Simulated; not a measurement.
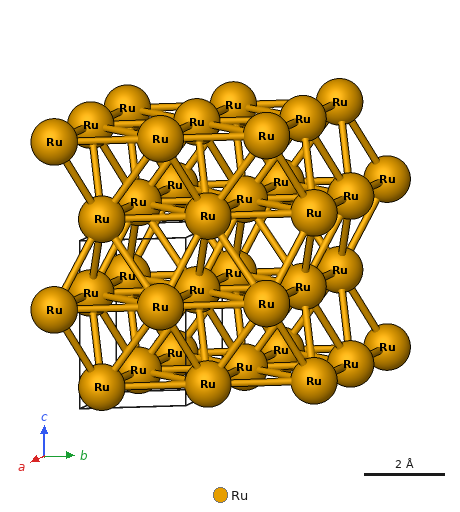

The starting point is a crystal of Ru (set up in P6_3/mmc). A ball-and-stick model of the cell of the calculation, repeated 3 × 3 × 2 with one cell outlined, seen slightly off an axis.

All numbers below come from DFT PBE, scalar-relativistic, plane waves, PAW. (plane-wave cutoff 420 eV; k-point mesh 18 × 18 × 10; occupations gaussian; smearing width 0.1 eV; no spin polarisation)

Change: Every ruthenium atom is replaced by germanium, which gives Ge. Cell and atoms are relaxed again (to zero pressure within 0.1 GPa, forces under 0.01 eV/Å).

Input file:
```yaml
crystal:
  lattice:
    - [3.0309993898, 0.0, 0.0]
    - [-1.5154996949, 2.6249224704, 0.0]
    - [0.0, 0.0, 4.8746429568]
  atoms:
    - { symbol: Ge, position: [0.3333333333, 0.6666666667, 0.25] }
    - { symbol: Ge, position: [0.6666666667, 0.3333333333, 0.75] }
basis:
  ecutwfc: 420
kpoints:
  mp_grid: { grid: [18, 18, 10] }
hamiltonian:
  xc: pbe
scf:
  occupations: { method: gaussian, width: 0.1 }
output:
  forces: true
  stress: true
  eigenvalues: true
  write_density: true
  write_potential: true
  elf: true
  volumetric_format: npy
relax:
  adjacent_minimum: "off"
  f_tol: 0.01
  max_steps: 60
  cell: { stress_tol: 0.1 }
```

Command:
```bash
dft run input.yaml --threads 1 --pin off --max-ram 2560MiB --backend cpu --events-out ev --progress --plain --runs-dir out
```

What is the effect?

Answer. The volume per atom goes from 13.77 to 19.39 Å³. The drawn cell changes as follows: a = b 2.720 → 2.963 Å (+8.9 %), c 4.297 → 5.099 Å (+18.7 %); the volume changes by +40.8 %. The space group stays P6_3/mmc (No. 194). It is metallic before and after.

The changed structure in the same view:

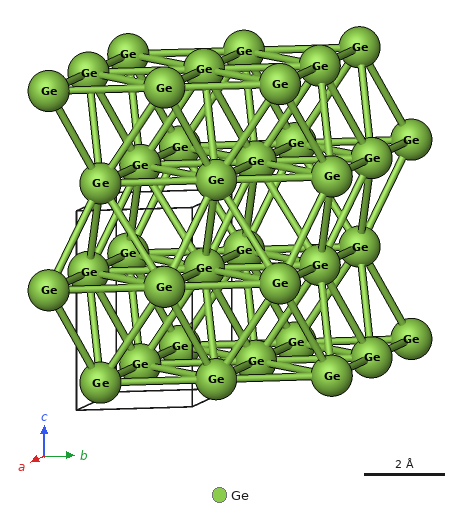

Timing: of two of the runs behind this (PBE cell relaxation; inputs of 2 atoms), the shorter took 27 s of wall time and the longer 29 s, on one thread of Intel Xeon 6975P-C (Granite Rapids) or Intel Xeon Platinum 8488C (Sapphire Rapids). The hosts were shared, and the program was a development build.
